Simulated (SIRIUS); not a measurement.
**TiPd: 7 runs along one coordinate**

System: TiPd (2 atoms in the cell).
Method: Kohn-Sham DFT of a periodic cell, PBEsol, dojo-sr-pbesol-0.4.1-standard, no spin polarisation (SIRIUS 7.12.0).

The 7 runs differ only in the geometry, by an even scaling of the cell at fixed fractional positions. The structure derives from an entry of the Crystallography Open Database.

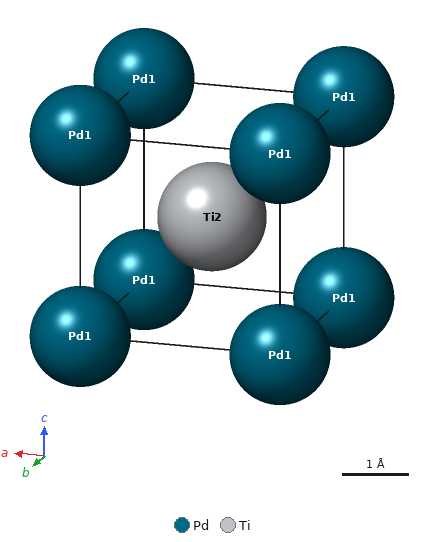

Figure 1. The structure of run 4 (spheres-only view of the cell of the calculation, seen at an oblique angle; atoms are numbered from 1 in the order of the input). An atom can appear more than once, as a periodic image.

## Input of run 4
```
{
  "control": {
    "processing_unit": "cpu",
    "verbosity": 2,
    "num_bands_to_print": 23,
    "print_forces": true,
    "print_stress": true
  },
  "parameters": {
    "electronic_structure_method": "pseudopotential",
    "xc_functionals": ["XC_GGA_X_PBE_SOL", "XC_GGA_C_PBE_SOL"],
    "gk_cutoff": 9.2,
    "pw_cutoff": 18.4,
    "ngridk": [8, 8, 8],
    "shiftk": [0, 0, 0],
    "smearing": "fermi_dirac",
    "smearing_width": 0.0018374661,
    "num_bands": 23,
    "num_mag_dims": 0,
    "num_dft_iter": 100,
    "energy_tol": 1e-08,
    "density_tol": 1e-06
  },
  "iterative_solver": {
    "type": "davidson",
    "min_tolerance": 1e-10
  },
  "mixer": {
    "type": "anderson",
    "beta": 0.7,
    "max_history": 8
  },
  "settings": {
    "tol_ne": 1e-10,
    "pseudo_grid_cutoff": 6.5
  },
  "unit_cell": {
    "lattice_vectors": [
      [6.00932907631, 0.0, 0.0],
      [0.0, 6.00932907631, 0.0],
      [0.0, 0.0, 6.00932907631]
    ],
    "atom_coordinate_units": "lattice",
    "atom_types": ["Pd", "Ti"],
    "atom_files": {
      "Ti": "Ti.json",
      "Pd": "Pd.json"
    },
    "atoms": {
      "Pd": [
        [0.0, 0.0, 0.0]
      ],
      "Ti": [
        [0.5, 0.5, 0.5]
      ]
    }
  }
}
```

Command:
```bash
upf_to_json Ti.upf
upf_to_json Pd.upf
OMP_NUM_THREADS=1 sirius.scf --input=sirius.json --output=out.json --task=0
```

Run 3 has the same physical settings and fractional positions; its lattice vectors (Å) are:
```
   3.158657    0.000000    0.000000
   0.000000    3.158657    0.000000
   0.000000    0.000000    3.158657
```

## Results, with one run withheld

| run | volume per atom (Å³) | free energy per atom, from the lowest run given (meV) | pressure (GPa) |
| --- | --- | --- | --- |
| 1 | 15.114 | 2.36 | 3.06 |
| 2 | 15.436 | 0.00 | −0.65 |
| 3 | 15.757 | ? | ? |
| 4 | 16.079 | 15.62 | −6.91 |
| 5 | 16.400 | 32.15 | −9.52 |
| 6 | 16.722 | 53.64 | −11.86 |
| 7 | 17.043 | 79.53 | −13.92 |

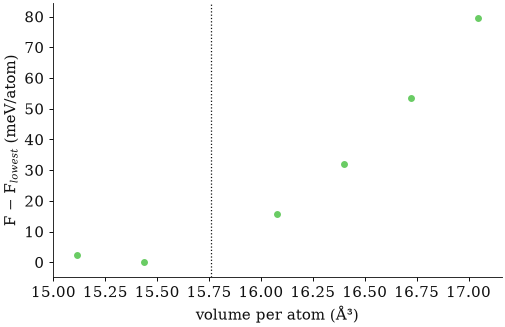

Figure 2. Free energy per atom of the runs given; the dotted line marks run 3.

Fit the runs given and predict run 3.

A cubic polynomial in V^(−2/3) (the Birch–Murnaghan form), fitted to the 6 runs given, misses them by at most 0.02 meV per atom. With x = V^(−2/3) − 0.15678 Å⁻², it reads F = 16.94 − 6884.4 x + 6.883e+05 x² + 1.2414e+06 x³ (meV per atom). At run 3 it gives 4.67 meV per atom, and the run itself gives 4.68. The slope of the fit gives a pressure −dF/dV of −3.95 GPa there, and the run prints −3.96 GPa. The fit has its minimum at 15.377 Å³ per atom, where V d²F/dV² gives 171 GPa: the bulk modulus at this level, since symmetry fixes the shape and the positions.

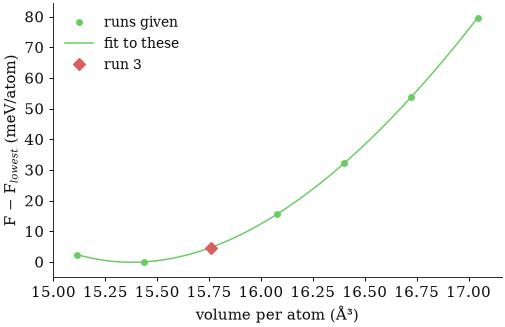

Figure 3. The fit and the withheld run.

## Some lines of the output (run 3)
```
[...]
[find] Free energy (E-TS)             :    -194.19798311 (Ha),    -388.39596622 (Ry)
[find] Efermi                         :       0.63250544
[find] Total energy                   :    -194.19692677 (Ha),    -388.39385355 (Ry)
[find] Efermi                         :       0.63250478
[find] Total energy                   :    -194.19692687 (Ha),    -388.39385374 (Ry)
[find] Efermi                         :       0.63250639
[find] Total energy                   :    -194.19692685 (Ha),    -388.39385370 (Ry)
[find] Efermi                         :       0.63250602
[find] Total energy                   :    -194.19692686 (Ha),    -388.39385372 (Ry)
[find] Efermi                         :       0.63250630
[find] Efermi                         :       0.63250694
[find] Total energy                   :    -194.19692687 (Ha),    -388.39385375 (Ry)
[find] Efermi                         :       0.63250679
[find] Efermi                         :       0.63250686
```

Timing: 7 timed runs behind this (PBEsol single point; inputs of 2 atoms) took 63 to 83 s of wall time each (median 72 s), on one thread of Intel Xeon Platinum 8259CL (Skylake/Cascade Lake). The hosts were shared, so the times are rough.
